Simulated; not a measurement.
## Single-point calculation, with input and output: MnO (part 2 of 2)

Continued. System: MnO (Fm-3m, 4 atoms in the cell). Method: DFT PBEsol+U, non-collinear, scalar-relativistic, plane waves, PAW, Ueff = 8 eV on Mn atom 1 d; Ueff = 8 eV on Mn atom 3 d; cutoff 420 eV, 7×7×7 k-mesh, Gaussian smearing of 0.05 eV, non-collinear spins. The structure derives from an entry of the Crystallography Open Database. It belongs to a series of runs on one base structure; here: canted directions held.

Geometry of the input (Å; fractional positions):
```
0.0000  2.2220  2.2220
4.4440  2.2220  2.2220
4.4440  4.4440  0.0000
Mn 0.0000  0.0000  0.0000
O  0.5000  0.5000  0.0000
Mn -0.0000  0.0000  0.5000
O  0.5000  0.5000  0.5000
```

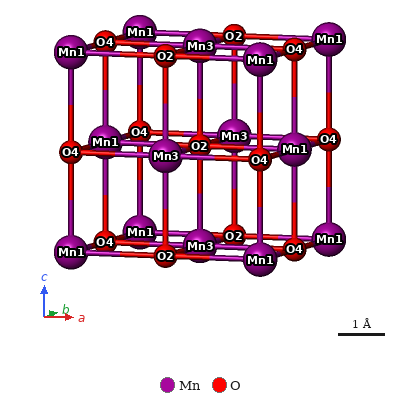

**Figure 1.** The input geometry (ball-and-stick view of the cell 2 times as large as that of the calculation, set on its symmetry axes, seen slightly off an axis; atoms are numbered from 1 in the order of the input).

Log, continued:
```
SCF iter   1: F=-8852.074331 eV  HF=-8857.301826 eV  |F-HF|=5.23e0  |Δ(HF+E_count)|=         —  Δρ=1.43e-1  dr2=6.74e0  dr2_m=1.11e-1  ethr=3.10e-3  |M|=7.04e0 ∫|m|=9.87e0 μB  |m|>n=0.0e0 m-floor=0.0e0 τ_xc=3.1e-2 mc-row=0.0e0  β_m=0.30  ⟨swp⟩=6.5  Hψ=16289  notcnv=0
preconditioner: auto → none  [insulator: Δε(μ)=0.906 eV  Ē_g=11.113 eV  σ=0.050 eV  W_gap=1.00  n_scr=14 (ndim 8)  ℏωp=28.6 eV  f_vac=0.000  D(μ)=0.00/eV (n_scr^D=0)  ε∞_Penn≈7.6]
SCF iter   2: F=-8856.113881 eV  HF=-8855.850939 eV  |F-HF|=2.63e-1  |Δ(HF+E_count)|=    1.45e0  Δρ=3.99e-2  dr2=5.95e-1  dr2_m=9.84e-2  ethr=3.10e-3  |M|=7.05e0 ∫|m|=9.89e0 μB  |m|>n=0.0e0 m-floor=0.0e0 τ_xc=3.9e-2 mc-row=0.0e0  β_m=0.34  ⟨swp⟩=4.4  Hψ=12047  notcnv=0  defer=422
SCF iter   3: F=-8856.289008 eV  HF=-8856.075936 eV  |F-HF|=2.13e-1  |Δ(HF+E_count)|=   2.25e-1  Δρ=1.87e-2  dr2=8.01e-2  dr2_m=6.43e-2  ethr=1.42e-3  |M|=7.06e0 ∫|m|=9.90e0 μB  |m|>n=0.0e0 m-floor=0.0e0 τ_xc=3.9e-2 mc-row=0.0e0  β_m=0.50  ⟨swp⟩=3.1  Hψ=8968  notcnv=0  defer=488
SCF iter   4: F=-8856.303396 eV  HF=-8856.293281 eV  |F-HF|=1.01e-2  |Δ(HF+E_count)|=   2.17e-1  Δρ=6.45e-3  dr2=1.34e-2  dr2_m=8.36e-3  ethr=1.91e-4  |M|=7.06e0 ∫|m|=9.91e0 μB  |m|>n=0.0e0 m-floor=0.0e0 τ_xc=4.1e-2 mc-row=0.0e0  β_m=0.53  ⟨swp⟩=3.5  Hψ=11034  notcnv=0  defer=491
SCF iter   5: F=-8856.310340 eV  HF=-8856.310135 eV  |F-HF|=2.05e-4  |Δ(HF+E_count)|=   1.69e-2  Δρ=1.83e-3  dr2=2.74e-4  dr2_m=6.71e-4  ethr=3.19e-5  |M|=7.06e0 ∫|m|=9.91e0 μB  |m|>n=0.0e0 m-floor=0.0e0 τ_xc=4.2e-2 mc-row=0.0e0  β_m=0.73  ⟨swp⟩=2.9  Hψ=9942  notcnv=0  defer=491
SCF iter   6: F=-8856.310381 eV  HF=-8856.310381 eV  |F-HF|=7.83e-7  |Δ(HF+E_count)|=   2.46e-4  Δρ=1.60e-4  dr2=2.64e-6  dr2_m=5.15e-6  ethr=6.53e-7  |M|=7.06e0 ∫|m|=9.92e0 μB  |m|>n=0.0e0 m-floor=0.0e0 τ_xc=4.2e-2 mc-row=0.0e0  β_m=0.80  ⟨swp⟩=3.0  Hψ=10079  notcnv=0  defer=491
SCF iter   7: F=-8856.310379 eV  HF=-8856.310381 eV  |F-HF|=2.25e-6  |Δ(HF+E_count)|=   4.06e-7  Δρ=8.02e-5  dr2=2.63e-6  dr2_m=3.97e-7  ethr=6.27e-9  |M|=7.06e0 ∫|m|=9.92e0 μB  |m|>n=0.0e0 m-floor=0.0e0 τ_xc=4.2e-2 mc-row=0.0e0  β_m=0.82  ⟨swp⟩=3.5  Hψ=10610  notcnv=0  defer=491
SCF iter   8: F=-8856.310374 eV  HF=-8856.310384 eV  |F-HF|=9.38e-6  |Δ(HF+E_count)|=   2.78e-6  Δρ=1.56e-4  dr2=1.01e-5  dr2_m=7.01e-8  ethr=6.25e-9  |M|=7.06e0 ∫|m|=9.92e0 μB  |m|>n=0.0e0 m-floor=0.0e0 τ_xc=4.2e-2 mc-row=0.0e0  β_m=0.57  ⟨swp⟩=3.4  Hψ=8639  notcnv=0  defer=491  recentre
SCF iter   9: F=-8856.310381 eV  HF=-8856.310381 eV  |F-HF|=3.50e-9  |Δ(HF+E_count)|=   2.38e-6  Δρ=1.13e-5  dr2=1.06e-8  dr2_m=2.51e-8  ethr=2.38e-10  |M|=7.06e0 ∫|m|=9.92e0 μB  |m|>n=0.0e0 m-floor=0.0e0 τ_xc=4.2e-2 mc-row=0.0e0  β_m=0.57  ⟨swp⟩=17.8  Hψ=46012  notcnv=0
Mixer restart at iter 9: flushing history
SCF iter  10: F=-8856.370995 eV  HF=-8856.310391 eV  |F-HF|=6.06e-2  |Δ(HF+E_count)|=         —  Δρ=4.90e-5  dr2=9.96e-7  dr2_m=1.13e-7  ethr=2.52e-11  |M|=7.06e0 ∫|m|=9.92e0 μB  |m|>n=0.0e0 m-floor=0.0e0 τ_xc=4.2e-2 mc-row=0.0e0  β_m=0.57  ⟨swp⟩=4.4  Hψ=12137  notcnv=0
SCF iter  11: F=-8856.373000 eV  HF=-8856.360468 eV  |F-HF|=1.25e-2  |Δ(HF+E_count)|=   5.01e-2  Δρ=7.44e-4  dr2=2.50e-4  dr2_m=3.95e-5  ethr=2.52e-11  |M|=7.06e0 ∫|m|=9.91e0 μB  |m|>n=0.0e0 m-floor=0.0e0 τ_xc=4.2e-2 mc-row=0.0e0  β_m=0.43  ⟨swp⟩=7.4  Hψ=20251  notcnv=0
SCF iter  12: F=-8856.373306 eV  HF=-8856.371069 eV  |F-HF|=2.24e-3  |Δ(HF+E_count)|=   1.06e-2  Δρ=9.91e-4  dr2=3.17e-4  dr2_m=5.23e-5  ethr=2.52e-11  |M|=7.06e0 ∫|m|=9.91e0 μB  |m|>n=0.0e0 m-floor=0.0e0 τ_xc=4.2e-2 mc-row=0.0e0  β_m=0.57  ⟨swp⟩=7.2  Hψ=22181  notcnv=0  defer=212
SCF iter  13: F=-8856.373737 eV  HF=-8856.373722 eV  |F-HF|=1.52e-5  |Δ(HF+E_count)|=   2.65e-3  Δρ=3.88e-4  dr2=2.63e-5  dr2_m=3.01e-5  ethr=2.52e-11  |M|=7.06e0 ∫|m|=9.91e0 μB  |m|>n=0.0e0 m-floor=0.0e0 τ_xc=4.2e-2 mc-row=0.0e0  β_m=0.77  ⟨swp⟩=7.3  Hψ=20938  notcnv=0  defer=265
SCF iter  14: F=-8856.373760 eV  HF=-8856.373783 eV  |F-HF|=2.33e-5  |Δ(HF+E_count)|=   6.11e-5  Δρ=3.01e-4  dr2=3.32e-5  dr2_m=2.56e-6  ethr=2.52e-11  |M|=7.06e0 ∫|m|=9.91e0 μB  |m|>n=0.0e0 m-floor=0.0e0 τ_xc=4.2e-2 mc-row=0.0e0  β_m=0.68  ⟨swp⟩=6.2  Hψ=18410  notcnv=0  defer=260
SCF iter  15: F=-8856.373779 eV  HF=-8856.373786 eV  |F-HF|=6.28e-6  |Δ(HF+E_count)|=   2.91e-6  Δρ=1.82e-4  dr2=1.39e-5  dr2_m=1.36e-6  ethr=2.52e-11  |M|=7.06e0 ∫|m|=9.91e0 μB  |m|>n=0.0e0 m-floor=0.0e0 τ_xc=4.3e-2 mc-row=0.0e0  β_m=0.71  ⟨swp⟩=6.1  Hψ=17661  notcnv=0  defer=240
SCF iter  16: F=-8856.373795 eV  HF=-8856.373793 eV  |F-HF|=1.79e-6  |Δ(HF+E_count)|=   7.25e-6  Δρ=9.25e-5  dr2=2.81e-6  dr2_m=8.99e-7  ethr=2.52e-11  |M|=7.06e0 ∫|m|=9.91e0 μB  |m|>n=0.0e0 m-floor=0.0e0 τ_xc=4.3e-2 mc-row=0.0e0  β_m=0.81  ⟨swp⟩=5.8  Hψ=16741  notcnv=0  defer=240
SCF iter  17: F=-8856.373806 eV  HF=-8856.373805 eV  |F-HF|=9.72e-7  |Δ(HF+E_count)|=   1.19e-5  Δρ=5.66e-5  dr2=7.99e-7  dr2_m=4.03e-7  ethr=2.52e-11  |M|=7.06e0 ∫|m|=9.91e0 μB  |m|>n=0.0e0 m-floor=0.0e0 τ_xc=4.3e-2 mc-row=0.0e0  β_m=0.88  ⟨swp⟩=5.3  Hψ=16638  notcnv=0  defer=234
SCF iter  18: F=-8856.373811 eV  HF=-8856.373811 eV  |F-HF|=1.43e-7  |Δ(HF+E_count)|=   6.18e-6  Δρ=1.42e-5  dr2=1.36e-8  dr2_m=4.05e-8  ethr=2.52e-11  |M|=7.06e0 ∫|m|=9.91e0 μB  |m|>n=0.0e0 m-floor=0.0e0 τ_xc=4.3e-2 mc-row=0.0e0  β_m=0.93  ⟨swp⟩=13.1  Hψ=45046  notcnv=0
SCF iter  19: F=-8856.373813 eV  HF=-8856.373813 eV  |F-HF|=6.59e-9  |Δ(HF+E_count)|=   1.53e-6  Δρ=4.46e-6  dr2=7.64e-10  dr2_m=3.99e-9  ethr=2.52e-11  |M|=7.06e0 ∫|m|=9.91e0 μB  |m|>n=0.0e0 m-floor=0.0e0 τ_xc=4.3e-2 mc-row=0.0e0  ⟨swp⟩=12.1  Hψ=38577  notcnv=0
SCF 1 converged in 19 iterations: F = -8856.373813 eV  dr2 = 7.64e-10
  greatest PAW one-centre occupation: 1.002 electrons in one spin orbital (limit 2), on the Mn atom at site 0 (counted from 0), in its partial waves of l = 1
SCF converged after 19 iterations
Stability not checked: this state was not tested for a lower state beside it, because a magnetisation constraint still acts at the end of the SCF (magnetization_constraint; see scf.lower_state_search)
Magnetization: |M| = 7.0583 μB,  M = (+4.9910, +0.0000, +4.9910) μB
Absolute magnetization: 9.9123 μB (∫|m|, with the PAW one-centre terms)
  site 0: m = (-0.0035, +0.0000, +4.3248) μB, |m| = 4.3248 μB  (R = 0.92 Å)
  site 1: m = (+0.0690, -0.0000, +0.0355) μB, |m| = 0.0776 μB  (R = 0.92 Å)
  site 2: m = (+4.3248, -0.0000, -0.0035) μB, |m| = 4.3248 μB  (R = 0.92 Å)
  site 3: m = (+0.0355, +0.0000, +0.0690) μB, |m| = 0.0776 μB  (R = 0.92 Å)
--- Magnetisation constraints (ε_frz = 1.0e-4 eV) ---
  site  kind           target                            achieved (μB)             |Δ|max (μB)  g (eV/μB)                  λ_eff  esc  ok   flags
  0     per_site_axis  ê (+0.000, +0.000, +1.000) ≥0.00  (-0.004, +0.000, +4.325)  3.52e-3      (-7.0e-3, +0.0e0, +0.0e0)  1.000  0    yes
  2     per_site_axis  ê (+1.000, +0.000, +0.000) ≥0.00  (+4.325, +0.000, -0.004)  3.52e-3      (+0.0e0, +0.0e0, -7.0e-3)  1.000  0    yes
Free energy (F): -8856.373813 eV
Harris-Foulkes:  -8856.373813 eV  (|F-HF|=6.59e-9)
Internal energy: -8856.373813 eV  (E = F + TS)
E sigma→0 (E₀):  -8856.373813 eV
Fermi energy:    12.522186 eV
--- Per-component energies (eV) ---
  E_band       = -536.411392
  E_kinetic    = 945.312587
  E_local      = -4453.585007  (includes V_loc(G=0)·N_el)
  E_nonlocal   = 610.109395
  E_hartree    = 1778.682648
  E_xc         = -365.356700
  E_vxc        = -469.104568  (∫ρ·V_xc dr)
  E_hubbard    = 1.619505  (on-site DFT+U / exact-exchange correction)
  E_vhub       = -38.257130  (the Hubbard potential's part of the band-sum identity)
  E_paw        = -2860.556425  (= ΣΔE_a)
  E_vpaw       = -688.259093  (= ΣTr[D̂ρ^β])
  E_aug_tail   = 0.004823  (compensation charges beyond the density's cutoff)
  E_constr_dc  = 0.000050  (∫m·b dr)
  E_ewald      = -4513.014514
  E_core_change = 0.409876  (= ΣΔE_core)
  E_smearing   = -0.000000  (= −TS)
  E_closure    = -0.000000  (closes the sum)
  E_penalty    = 0.000025  (constraint; not in F)
  Σ components = -8856.373813   (vs F -8856.373813, Δ=0.00e0)
--- Hubbard shell moments (per corrected site; Tr N, ν in electrons; μ in μ_B) ---
  shell 0: Tr N=5.1870  μ_S=(-0.0063, -0.0000, +4.7869)  μ_L=(+0.0000, +0.0000, +0.0000)  μ=(-0.0063, +0.0000, +4.7869)  ν=0.0095 along (-0.001, -0.000, +1.000)
  shell 1: Tr N=5.1870  μ_S=(+4.7869, -0.0000, -0.0063)  μ_L=(+0.0000, +0.0000, -0.0000)  μ=(+4.7869, +0.0000, -0.0063)  ν=0.0095 along (+1.000, +0.000, -0.001)
--- Specified on-site occupations, and those of the state reported ---
  electrons in the specified blocks: 9.9000 specified, 10.3740 found
  site 2 (l=d): largest change of an orbital's occupation 0.0478; electrons 4.9500 specified, 5.1870 found; spectral distance 0.0909
  site 0 (l=d): largest change of an orbital's occupation 0.0478; electrons 4.9500 specified, 5.1870 found; spectral distance 0.0909
--- Forces (eV/Å), atoms counted from 1 ---
  atom   1  Mn     0.00000000     0.00000000     0.00000000
  atom   2  O      0.00000000     0.00000000     0.00000000
  atom   3  Mn     0.00000000     0.00000000     0.00000000
  atom   4  O      0.00000000     0.00000000     0.00000000
  max |Σ_I F_I| component: 0.00e0 eV/Å
--- Stress (GPa, compression-positive) ---
        7.228118       0.000000      -0.000000
        0.000000       7.436158       0.000000
       -0.000000       0.000000       7.436158
  P = ⅓ Tr σ = 7.3668 GPa (73.668 kbar)
--- Band table (eV; the first three rows and the last of 100) ---
  k-point 0: bands = ["-68.4972", "-68.4930", "-63.4456", "-63.4366", "-37.4006", "-37.3694", "-37.3694", "-37.3595", "-37.3526", "-37.3526", "-32.4409", "-32.4012", "-32.4012", "-32.3895", "-32.3802", "-32.3802", "-6.3671", "-6.1427", "-5.7067", "-5.0286", "4.8682", "5.5562", "5.8735", "5.8735", "6.3044", "6.4397", "6.6021", "6.6290", "6.6785", "6.6785", "7.0269", "7.3763", "9.0154", "9.0154", "9.2591", "9.2591", "10.1546", "10.1564", "10.1564", "10.3151", "10.3163", "10.3163", "12.9183", "13.8851", "16.1916", "17.4186", "17.9497", "17.9497", "18.0299", "18.1282", "18.4465", "18.5602"]
  k-point 1: bands = ["-68.4966", "-68.4923", "-63.4447", "-63.4368", "-37.3982", "-37.3755", "-37.3679", "-37.3609", "-37.3599", "-37.3527", "-32.4376", "-32.4077", "-32.3992", "-32.3916", "-32.3895", "-32.3804", "-6.2433", "-6.0228", "-5.6442", "-5.0043", "4.8495", "5.5259", "5.6763", "5.8379", "5.9239", "5.9505", "6.1072", "6.3480", "6.6505", "7.0907", "7.2703", "7.5797", "8.8333", "9.0097", "9.3112", "9.5326", "9.5673", "9.5859", "10.1582", "10.2118", "10.3217", "10.5685", "13.9227", "14.7290", "16.6006", "17.6891", "17.8975", "18.0197", "18.2674", "18.4205", "18.6484", "18.7894"]
  k-point 2: bands = ["-68.4953", "-68.4919", "-63.4420", "-63.4370", "-37.3916", "-37.3881", "-37.3764", "-37.3654", "-37.3641", "-37.3536", "-32.4290", "-32.4226", "-32.4109", "-32.3975", "-32.3943", "-32.3813", "-5.9329", "-5.7132", "-5.5115", "-4.9801", "4.6327", "5.0698", "5.2703", "5.3225", "5.3509", "5.3938", "6.0601", "6.4509", "6.5651", "6.7974", "7.7948", "7.9175", "8.2196", "8.4210", "9.0585", "9.1681", "9.3053", "9.6925", "9.9308", "10.1229", "11.0965", "11.4513", "15.6435", "16.2233", "17.4923", "17.8506", "18.2131", "18.2747", "18.6408", "18.6889", "18.7813", "18.9848"]
  k-point 99: bands = ["-68.4905", "-68.4904", "-63.4364", "-63.4364", "-37.3933", "-37.3915", "-37.3890", "-37.3861", "-37.3735", "-37.3733", "-32.4308", "-32.4285", "-32.4254", "-32.4218", "-32.4074", "-32.4071", "-5.5883", "-5.5838", "-4.9048", "-4.8929", "4.8514", "4.9901", "5.0070", "5.1554", "5.2818", "5.2822", "6.6397", "6.6500", "6.7941", "6.8264", "7.9211", "7.9234", "8.1235", "8.1698", "8.7156", "8.7820", "8.9140", "8.9784", "9.0252", "9.0507", "10.6401", "10.6667", "17.7153", "17.7547", "18.2390", "18.2476", "18.6791", "18.7184", "19.2819", "19.2897", "19.3625", "19.3734"]
Occupation matrices written to [file]
--- Löwdin populations: 4 sites ---
  site symbol       q [e]
     0     Mn     13.7050
     1      O      7.1553
     2     Mn     13.7050
     3      O      7.1553
  spilling = 0.006656 (of n_electrons = 42.000000)
--- Occupation matrices: 2 shells (run DFT+U table (all-electron-ortho-atomic); ε = 5.08e-3) ---
  Mn0 d_3D: site group Oh (m-3m); on the run's cell D4h (4/mmm)
  Mn0 d_3D spinor Tr n = 5.1870  λ = 0.021 0.022 0.022 0.067 0.068 0.996 0.996 0.998 0.998 0.999  [3× xz 0.33 (T2g 1.00) T2g(1.00)/Eg(0.67) | 2× z2 0.50 (Eg 1.00) Eg(1.00)/A1g(0.50) | 5× z2 0.20 (T2g 0.60) T2g(0.60)/Eg(0.40)]
  specified occupation → Mn0 d_3D spinor: matrix, ‖Δ‖_F = 0.0914, Tr Δ = -0.2370, displaced = 0.1185, d_λ = 0.0909; orbital distance = 0.0100
  Mn2 d_3D: site group Oh (m-3m); on the run's cell D4h (4/mmm)
  Mn2 d_3D spinor Tr n = 5.1870  λ = 0.021 0.022 0.022 0.067 0.068 0.996 0.996 0.998 0.998 0.999  [3× xz 0.33 (T2g 1.00) T2g(1.00)/Eg(0.67) | 2× z2 0.50 (Eg 1.00) Eg(1.00)/A1g(0.50) | 5× z2 0.20 (T2g 0.60) T2g(0.60)/Eg(0.40)]
  specified occupation → Mn2 d_3D spinor: matrix, ‖Δ‖_F = 0.0914, Tr Δ = -0.2370, displaced = 0.1185, d_λ = 0.0909; orbital distance = 0.0100
  Tr n, λ and their labels are of the run-group-symmetrised matrices; stabiliser: 64 of 64 elements of G0×{1,Θ} up to a turn of all spins (closed), max defect 1.2e-7 at τ = 1.1e-3
```

Results in brief:

| quantity | value |
| --- | --- |
| outcome | converged |
| space group (tolerance 0.01 Å) | Fm-3m (225) |
| electrons treated | 42 |
| free energy | −8856.3738 eV |
| Fermi energy | 12.522 eV |
| gap on the k-point mesh | 0.80 eV |
| net moment of the cell | 7.06 μB |
| integrated absolute moment | 9.91 μB |
| pressure | 7.37 GPa |
| largest force (length of the vector) | under 0.001 eV/Å |
| hardware | 2 threads of AMD EPYC (Zen 5), 64 GiB of memory available, shared host |
| wall time | 42 s (CPU time 84 s) |
| peak memory | 0.72 GiB |

Remarks:

Notes on the run: the SCF threshold is looser than advised for the printed stress. The cell is under a pressure of 7.4 GPa at this level, so it is not at its volume of zero pressure.
